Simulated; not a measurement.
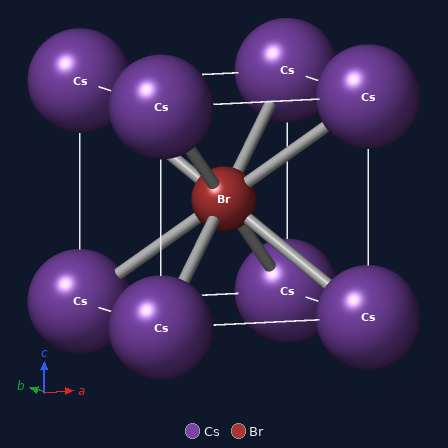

System: CsBr, space group Pm-3m (No. 221). The picture shows the conventional cell.

Input file:
```
crystal:
  lattice:
    - [3.628375684, 0.0, 0.0]
    - [0.0, 3.628375684, 0.0]
    - [0.0, 0.0, 3.628375684]
  atoms:
    - { symbol: Cs, position: [0.0, 0.0, 0.0] }
    - { symbol: Br, position: [0.5, 0.5, 0.5] }
basis:
  ecutwfc: 420
kpoints:
  mp_grid: { grid: [6, 6, 6] }
hamiltonian:
  xc: pbesol
scf:
  occupations: { method: fixed }
output:
  eigenvalues: true
phonons:
  method: dfpt
  dielectric: true
  rigid_motions: translations
  eigenvectors: true
```

Run as:
```bash
dft run input.yaml --threads 1 --pin off --max-ram 1228MiB --backend cpu --events-out ev --progress --plain --runs-dir out
```

Method: optical phonons of an insulator on the approach to the zone centre along x, y and z with the field of polar modes, imaginary frequencies are negative; plane waves with PAW datasets. Level: PBEsol, no spin polarisation.

wave cutoff 420 eV; k mesh 6×6×6; occupations fixed; pressure 25 GPa.

What does the calculation give for the polar optical modes, transverse and longitudinal, approaching the zone centre along x?

The transverse (TO, twofold) lines lie at 185.1 and the longitudinal (LO) ones at 207.7 cm⁻¹, the same along x, y and z by the cubic symmetry.

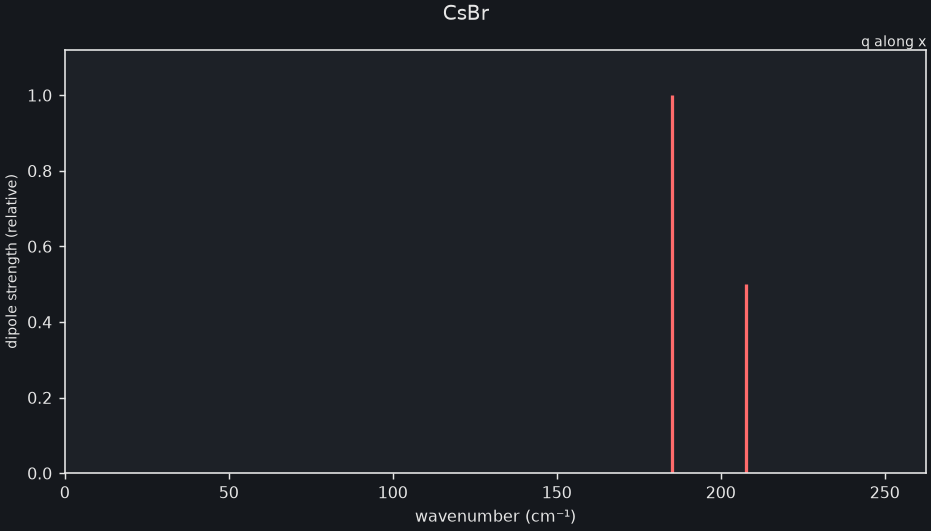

The spectrum is scaled to its strongest line.

Limits of the calculation: response not fully shown to be converged on the k mesh.

Time and hardware: the PBEsol phonon run behind this took 18 s on one thread of AMD EPYC 7R43 (Zen 3), with a peak memory of 0.47 GiB. The host was shared with other jobs. The program was a development build.
